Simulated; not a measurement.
**Run report: Co, single-point calculation (part 2 of 2)**

Co (6 atoms in the cell); DFT LDA, scalar-relativistic, plane waves, PAW, PAW set soft_1, spin-polarised; cutoff 520 eV, 20×20×4 k-mesh, Gaussian smearing of 0.15 eV, collinear spins. The structure derives from an entry of the Crystallography Open Database.

Geometry of the input (Å; fractional positions):
```
-2.4287  0.0000  0.0000
-1.2144  -2.1033  0.0000
-0.6072  -1.0517  11.7530
Co 0.3333  -0.0417  0.7500
Co 0.3333  0.2917  0.0833
Co 0.3333  0.1250  0.4167
Co 0.6667  0.2083  0.9166
Co 0.6667  0.5417  0.2500
Co 0.6667  0.3750  0.5833
```

Output, continued
```
  k-point 1 ↑: bands = ["-75.1809", "-75.0966", "-75.0156", "-74.9818", "-74.9468", "-74.9377", "-39.1542", "-38.8506", "-38.7606", "-38.6568", "-38.6157", "-38.6049", "-38.6026", "-38.5652", "-38.5252", "-38.5017", "-38.4932", "-38.4743", "-38.4665", "-38.4543", "-38.4435", "-38.4383", "-38.4331", "-38.4283", "10.6850", "11.2767", "12.3517", "13.6054", "14.4075", "14.6485", "16.4499", "17.1413", "17.2923", "17.3385", "17.3441", "17.4095", "17.4390", "17.4674", "17.4865", "17.5101", "17.5174", "17.5844", "17.7023", "17.7242", "17.8612", "17.8637", "18.2157", "18.2801", "18.4189", "18.6252", "18.6952", "19.0051", "19.0137", "19.2945", "19.3210", "19.4784", "19.4953", "19.5760", "19.5820", "19.6878", "27.7250", "30.3505", "34.0333", "38.1041", "41.8891", "42.5903", "42.6233", "43.2796"]
  k-point 2 ↑: bands = ["-75.1809", "-75.0966", "-75.0155", "-74.9821", "-74.9462", "-74.9380", "-39.1539", "-38.8605", "-38.7113", "-38.7049", "-38.6123", "-38.6096", "-38.6049", "-38.5652", "-38.5025", "-38.5017", "-38.4928", "-38.4742", "-38.4688", "-38.4632", "-38.4438", "-38.4381", "-38.4331", "-38.4283", "10.8751", "10.9466", "12.9824", "12.9993", "14.5298", "14.6174", "16.4311", "17.0879", "17.2657", "17.3295", "17.3305", "17.4141", "17.4488", "17.4536", "17.5008", "17.5092", "17.5657", "17.5835", "17.6346", "17.7533", "17.8473", "17.8851", "18.2270", "18.4627", "18.5942", "18.8027", "18.8401", "18.9041", "18.9464", "19.1917", "19.2376", "19.3943", "19.4627", "19.5283", "19.5751", "19.5819", "28.8290", "28.8306", "36.0305", "36.0609", "42.4697", "42.5580", "42.6476", "43.6861"]
  k-point 803 ↓: bands = ["-73.2505", "-73.1693", "-73.0989", "-73.0937", "-73.0840", "-73.0740", "-37.3155", "-37.1787", "-37.1055", "-37.0862", "-37.0642", "-37.0583", "-36.9901", "-36.8920", "-36.8791", "-36.8525", "-36.8414", "-36.8064", "-36.7794", "-36.7642", "-36.7501", "-36.7444", "-36.7438", "-36.7170", "15.5091", "15.5607", "15.7331", "15.9176", "16.0926", "16.1227", "16.5595", "17.0761", "17.1957", "17.3753", "17.3839", "18.0542", "18.5667", "18.9363", "19.0363", "19.3772", "19.4608", "19.5159", "19.8927", "20.3449", "20.7817", "20.9530", "21.1872", "21.3432", "21.3875", "21.4281", "21.4659", "21.5152", "21.5580", "21.5929", "21.8696", "22.1764", "22.7360", "24.0187", "24.2147", "24.8386", "27.5621", "29.3773", "29.6985", "29.9345", "30.5406", "32.5407", "33.7060", "36.1996"]
--- Löwdin populations: 6 sites ---
  site symbol       q [e]    m [muB]
     0     Co     16.7948     1.5340
     1     Co     16.7870     1.5903
     2     Co     16.7876     1.5600
     3     Co     16.7870     1.5903
     4     Co     16.7948     1.5340
     5     Co     16.7876     1.5600
  spilling = 0.012364 (of n_electrons = 102.000000)
```

File populations.tsv
```
# site	symbol	l	j	q_up	q_dn
# orbitals = lowdin
# n_electrons = 102.000000
# spilling = 0.012364
0	Co	0_3S	-	0.998767	0.998870
0	Co	0_4S	-	0.454527	0.481626
0	Co	1_3P	-	2.998140	2.997967
0	Co	2_3D	-	4.712983	3.151935
1	Co	0_3S	-	0.998576	0.998680
1	Co	0_4S	-	0.456053	0.481362
1	Co	1_3P	-	2.997832	2.997434
1	Co	2_3D	-	4.736191	3.120892
2	Co	0_3S	-	0.998769	0.998875
2	Co	0_4S	-	0.453157	0.483655
2	Co	1_3P	-	2.998151	2.998012
2	Co	2_3D	-	4.723744	3.133260
3	Co	0_3S	-	0.998576	0.998680
3	Co	0_4S	-	0.456053	0.481362
3	Co	1_3P	-	2.997832	2.997434
3	Co	2_3D	-	4.736191	3.120892
4	Co	0_3S	-	0.998767	0.998870
4	Co	0_4S	-	0.454527	0.481626
4	Co	1_3P	-	2.998140	2.997967
4	Co	2_3D	-	4.712983	3.151935
5	Co	0_3S	-	0.998769	0.998875
5	Co	0_4S	-	0.453157	0.483655
5	Co	1_3P	-	2.998151	2.998012
5	Co	2_3D	-	4.723744	3.133260
```

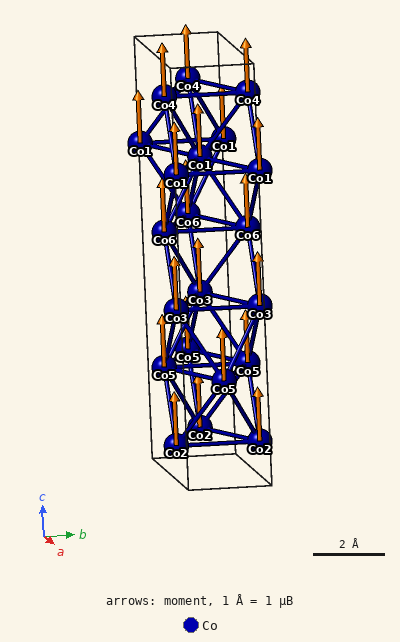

**Figure 1.** Magnetic moments of the sites as orange arrows (ball-and-stick view of the cell 2 times as large as that of the calculation, set on its symmetry axes, seen slightly off an axis; atoms are numbered from 1 in the order of the input); small moments hardly show. The run is collinear, so the axis drawn is arbitrary. Site moments: Co2, Co3, Co4, Co6 (1.56 μB); Co1, Co5 (1.53 μB). They are counted near the atoms and needn't add up to the moment of the cell.

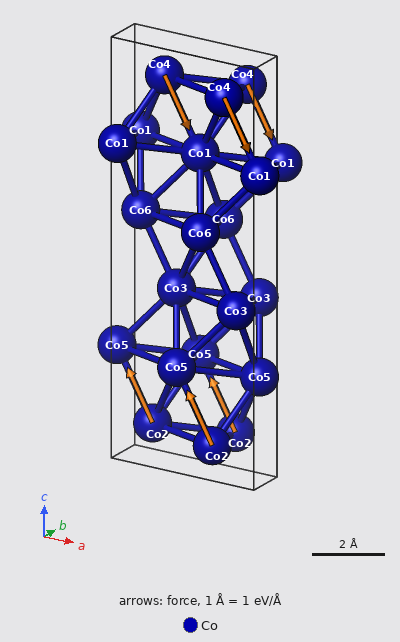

**Figure 2.** Forces on the atoms as orange arrows (ball-and-stick view of the cell 2 times as large as that of the calculation, set on its symmetry axes, seen slightly off an axis; atoms are numbered from 1 in the order of the input); the smallest are left out. The largest act on Co2, Co4 (1.74 eV/Å). The geometry is not a stationary point of this energy.

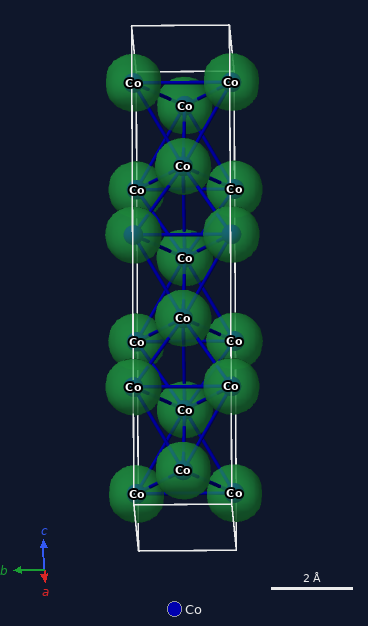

**Figure 3.** Isosurfaces of the spin density at +0.2 (green) and −0.2 e/Å³ (red), seen at an oblique angle. Sticks mark near contacts. The outline is the cell set on symmetry axes. The cell of the calculation (6 atoms) carries 9.1 μB net. Only one sign reaches the isovalue. The plotted fields are those of the smooth pseudo-waves, so they aren't physical inside the PAW spheres.

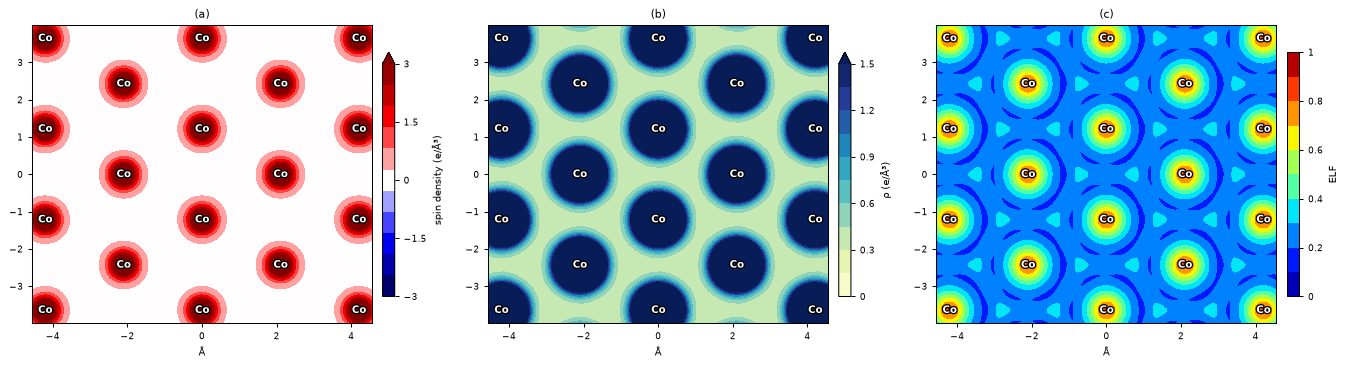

**Figure 4.** (a) magnetisation density (up minus down); (b) valence electron density; (c) ELF on the (001) plane of the conventional cell. The section cuts through Co sites. Co–Co (2.43 Å): the density is about 0.38 e/Å³ at the midpoint; the ELF is about 0.25 at the midpoint (no localised pair between them). Away from the nuclei the density in this plane falls to 0.31 e/Å³ at its lowest. The strong features right at Co lie inside the PAW spheres (semicore, d or f shells) and say nothing about bonding. The cell of the calculation (6 atoms) carries 9.1 μB net.

Summary

```json
{"quantity": "outcome", "value": "converged"}
{"quantity": "space group (tolerance 0.01 Å)", "value": "C2/m (12)"}
{"quantity": "electrons treated", "value": "102"}
{"quantity": "free energy", "value": "−30376.2131 eV"}
{"quantity": "Fermi energy", "value": "20.150 eV"}
{"quantity": "gap on the k-point mesh", "value": "none (metallic)"}
{"quantity": "net moment of the cell", "value": "9.11 μB"}
{"quantity": "integrated absolute moment", "value": "9.64 μB"}
{"quantity": "pressure", "value": "3.09 GPa"}
{"quantity": "largest force (length of the vector)", "value": "1.736 eV/Å"}
{"quantity": "wall time", "value": "4.6 min (CPU time 18 min)"}
{"quantity": "peak memory", "value": "5.1 GiB"}
```

The electronic state found may not be the lowest one. The program warns: the PAW datasets were made with another functional; the k-point mesh lowers the symmetry that the run can use.

Hardware: 4 threads of Arm Neoverse V1. The host was shared with other jobs. The program was a development build.
